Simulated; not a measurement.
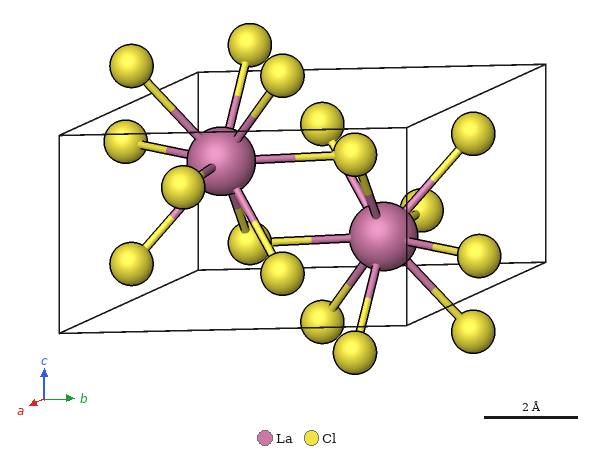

The image is a ball-and-stick drawing of a crystal, viewed slightly off an axis. Atoms at the boundary of the conventional unit cell (the box) are drawn once for each face, edge or corner they touch. Some atoms of the next cells are drawn as well.

The lattice constants are a = 7.60 Å, b = 7.60 Å, c = 4.38 Å, α = 90.00°, β = 90.00°, γ = 120.00°.

Sticks mark Cl–La up to 3.73 Å (cut-off distances).

The composition is LaCl₃.

Give the space group.

Answer. P6_3/m (No. 176), with La on 2c and Cl on 6h.

What does the coordination shell of La look like?

Answer. Nine Cl at about 3.0 Å.

How far does the bonding extend?

Answer. The bonds build a three-dimensional framework.

The model was built from a structure listed in the Materials Project. A relaxation with the program, DFT, PBE, plane waves, PAW gave the geometry drawn.

The PBE relaxation behind this (8 atoms in its input) took 25 s (wall time) on 2 threads of AMD EPYC 7R13 (Zen 3), with a peak memory of 0.84 GiB. The host was shared, so the time is rough. The program was a development build.
